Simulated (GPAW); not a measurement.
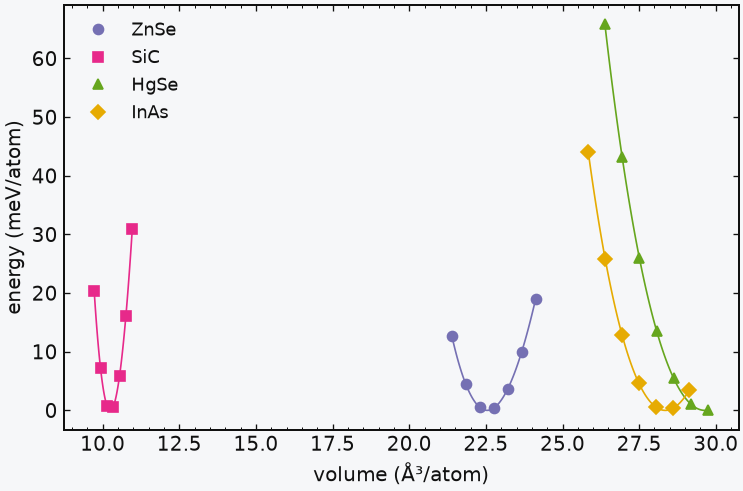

The picture above shows the energy against volume, with one curve for each compound, for HgSe, InAs, SiC and ZnSe (all in space group F-43m (No. 216)).

Method: PAW DFT in plane waves, on a grid or in atomic orbitals, no spin polarisation; energies at scaled volumes of the given cell, shape and fractions fixed, counted from the fit's minimum, third-order Birch-Murnaghan fit (GPAW 26.7.0). Level: RPBE with D4.

- occupations: Fermi–Dirac
- smearing width: 0.05 eV
- potentials: GPAW PAW data sets (gpaw data 1.2.1)

Settings that differ: ZnSe: wave cutoff 600 eV, k mesh 7×7×7; SiC: wave cutoff 800 eV, k mesh 10×10×10; HgSe: wave cutoff 600 eV, k mesh 6×6×6; InAs: wave cutoff 600 eV, k mesh 6×6×6.

### Order the curves by fitted equilibrium volume, smallest first.

SiC 10.249, ZnSe 22.544, InAs 28.353, HgSe 29.649 Å³/atom.

### Order the curves by fitted bulk modulus, smallest first.

HgSe 46.2, InAs 53.6, ZnSe 62.4, SiC 221.7 GPa.

Keep in mind: the fit and the printed pressures may not fully agree, or the minimum may lie near the end of the range (HgSe); spin-orbit coupling left out, heavy elements (HgSe).

The computed values:

ZnSe:
```json
{"volume (Å³/atom)": "21.39", "energy (meV/atom)": "12.65"}
{"volume (Å³/atom)": "21.85", "energy (meV/atom)": "4.46"}
{"volume (Å³/atom)": "22.30", "energy (meV/atom)": "0.51"}
{"volume (Å³/atom)": "22.76", "energy (meV/atom)": "0.39"}
{"volume (Å³/atom)": "23.21", "energy (meV/atom)": "3.65"}
{"volume (Å³/atom)": "23.67", "energy (meV/atom)": "9.95"}
{"volume (Å³/atom)": "24.12", "energy (meV/atom)": "18.96"}
```

SiC:
```json
{"volume (Å³/atom)": "9.73", "energy (meV/atom)": "20.30"}
{"volume (Å³/atom)": "9.93", "energy (meV/atom)": "7.17"}
{"volume (Å³/atom)": "10.14", "energy (meV/atom)": "0.81"}
{"volume (Å³/atom)": "10.35", "energy (meV/atom)": "0.65"}
{"volume (Å³/atom)": "10.55", "energy (meV/atom)": "5.91"}
{"volume (Å³/atom)": "10.76", "energy (meV/atom)": "16.17"}
{"volume (Å³/atom)": "10.97", "energy (meV/atom)": "30.87"}
```

HgSe:
```json
{"volume (Å³/atom)": "26.38", "energy (meV/atom)": "65.81"}
{"volume (Å³/atom)": "26.94", "energy (meV/atom)": "43.22"}
{"volume (Å³/atom)": "27.51", "energy (meV/atom)": "26.05"}
{"volume (Å³/atom)": "28.07", "energy (meV/atom)": "13.61"}
{"volume (Å³/atom)": "28.63", "energy (meV/atom)": "5.45"}
{"volume (Å³/atom)": "29.19", "energy (meV/atom)": "1.05"}
{"volume (Å³/atom)": "29.75", "energy (meV/atom)": "0.05"}
```

InAs:
```json
{"volume (Å³/atom)": "25.84", "energy (meV/atom)": "44.06"}
{"volume (Å³/atom)": "26.39", "energy (meV/atom)": "25.87"}
{"volume (Å³/atom)": "26.94", "energy (meV/atom)": "12.93"}
{"volume (Å³/atom)": "27.49", "energy (meV/atom)": "4.66"}
{"volume (Å³/atom)": "28.04", "energy (meV/atom)": "0.59"}
{"volume (Å³/atom)": "28.59", "energy (meV/atom)": "0.32"}
{"volume (Å³/atom)": "29.14", "energy (meV/atom)": "3.47"}
```

Timing: 4 timed runs behind this (RPBE+D4 equation of state; inputs of 2 atoms) took 31 to 98 s of wall time each, on one thread of AMD EPYC 9R45 (Zen 5) or Arm Neoverse V1. The hosts were shared, so the times are rough.
